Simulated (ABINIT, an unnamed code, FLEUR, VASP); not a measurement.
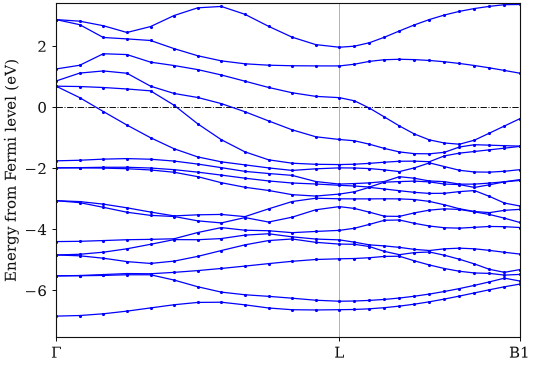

Band structure. Energies are counted from the Fermi level.

**Which of these calculations gave it?**
A. PtTe, space group R-3m (No. 166), 4 atoms in the primitive cell (a = 3.963 Å, c = 19.983 Å (hexagonal axes)); PBEsol
B. BaTiO3, space group P4mm (No. 99), 5 atoms in the cell (a = 4.000 Å, c = 4.018 Å (tetragonal axes)); PBE
C. rocksalt CdO, space group Fm-3m, 2 atoms in the primitive cell (cubic a = 4.699 Å); PBE
D. AlB2-type TiB2, space group P6/mmm, 3 atoms in the cell (a = 3.029 Å, c = 3.228 Å (hexagonal axes)); PBE

A. A metal: 4 bands cross the Fermi level along this path. At L the nearest levels lie 1.06 eV below and 0.31 eV above the Fermi level.

unnamed code; PBEsol, PAW data sets made for the crystal, no spin polarisation, no spin-orbit coupling, 8×8×8 k mesh, Fermi-Dirac smearing of 0.05 eV.

Spin-orbit coupling is left out, which matters for Pt and Te. Bands are joined in order of energy, so crossings between the computed points show as kinks or gaps. In reduced coordinates of the cell that was run, L is (0.5, 0, 0) and B1 is (0.5, 0.186, −0.186).

How long it took:

- unnamed code: 25 s of wall time on 2 threads of an Intel Xeon Platinum 8259CL (Skylake/Cascade Lake), started by `dft run input.yaml --threads 2 --pin off --max-ram 8192MiB --backend cpu --events-out ev --progress --plain --runs-dir out`.

The time is that of one run on a host shared with other jobs, which can slow it. A time includes anything else that the run computed. The unnamed code was a development build.
